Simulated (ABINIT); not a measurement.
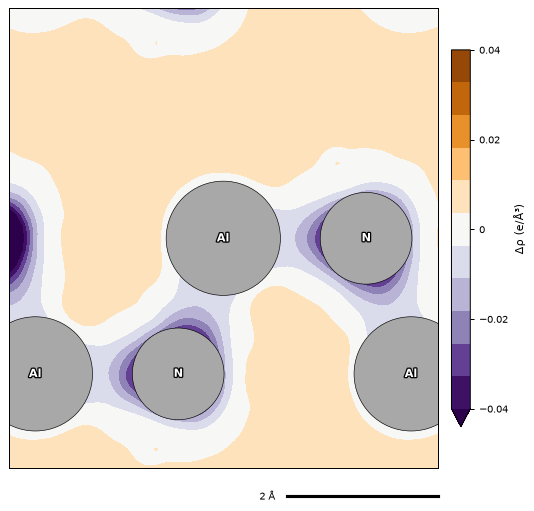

AlN. Difference of the valence pseudo-densities of two functionals at the same geometry, on the (110) plane of the calculation cell: SOGGA less RPW86PBE.

Both computed with ABINIT (plane waves, PAW), on the same k-point mesh. Grey discs cover the atomic cores.

```
Al N
1.0
     3.11300    0.00000    0.00000
    -1.55650    2.69594    0.00000
     0.00000    0.00000    4.98100
Al N
2 2
Direct
  0.66667 0.33333 0.50000
  0.33333 0.66667 0.00000
  0.66667 0.33333 0.88000
  0.33333 0.66667 0.38000
```

> What does the difference map show?

Against RPW86PBE, SOGGA gives less density around N (−0.008 e/Å³ on average at 0.8 Å from the nucleus), more density in the space between the atoms (+0.006 e/Å³ on average) and a change of −0.011 e/Å³ at the midpoint of Al–N.

Wall time of the runs with 4 atoms in the input: rPW86PBE band structure, 73 s; SOGGA band structure, 88 s. They ran on one thread of Arm Neoverse V1. The times give a sense of scale, and aren't a controlled comparison. The hosts were shared with other jobs, which can slow a run.
